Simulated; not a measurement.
This input was run:

```
crystal:
  lattice:
    - [4.855, 0.0, 0.0]
    - [0.0, 4.855, 0.0]
    - [0.0, 0.0, 4.855]
  atoms:
    - { symbol: Th, position: [0.0, 0.0, 0.0] }
    - { symbol: Pb, position: [0.0, 0.5, 0.5] }
    - { symbol: Pb, position: [0.5, 0.0, 0.5] }
    - { symbol: Pb, position: [0.5, 0.5, 0.0] }
kpoints:
  mp_grid: { grid: [9, 9, 9] }
  band_path:
    path:
      - [0.0, 0.0, 0.0]
      - [0.0, 0.5, 0.0]
      - [0.5, 0.5, 0.0]
      - [0.0, 0.0, 0.0]
      - [0.5, 0.5, 0.5]
      - [0.0, 0.5, 0.0]
      - [0.5, 0.5, 0.5]
      - [0.5, 0.5, 0.0]
    npoints: 8
scf:
  occupations: { method: fermi_dirac, width: 0.08 }
hamiltonian:
  xc: pbe
  pseudopotentials: { kind: paw }
output:
  forces: true
  stress: true
  eigenvalues: true
  efg: { contact_densities: true }
  populations: true
  bader: true
  dos: { projected: true, de: 0.2, e_range: [-14, 8] }
```

What will the band structure and density of states look like? The path is Γ–X–M–Γ–R–X–R–M.

A metal: bands cross the Fermi level along this path. Bands cross the Fermi level on every line of the path. At Γ the nearest levels lie 2.58 eV below and 0.21 eV above the Fermi level. The density of states at the Fermi level is about 3.4 per eV and cell (mean within 0.25 eV), or 0.85 per atom.

Spin-orbit coupling is left out, which matters for Th and Pb.

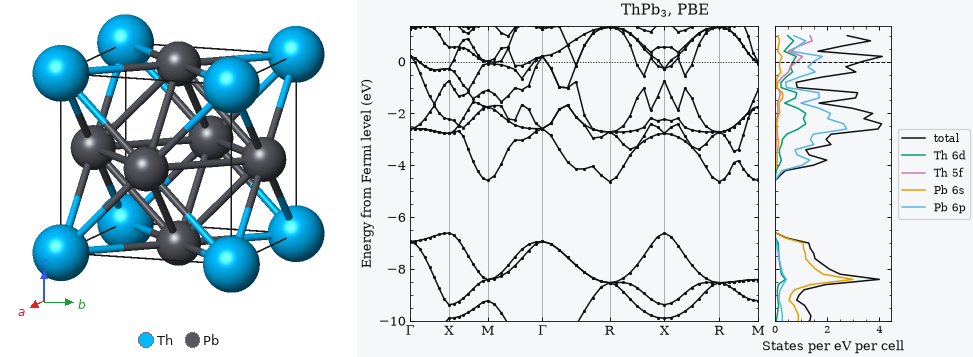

Band structure and density of states, beside the structure. Energies are counted from the Fermi level. The path runs straight from each named point to the next. The partial curves are projected on Löwdin-orthogonalised atomic shells.

Simulated data, not a measurement (program: the program).

Timing: the run behind this (4 atoms in its input) took 38 s (wall time) on one thread (processor not recorded). The program was a development build.
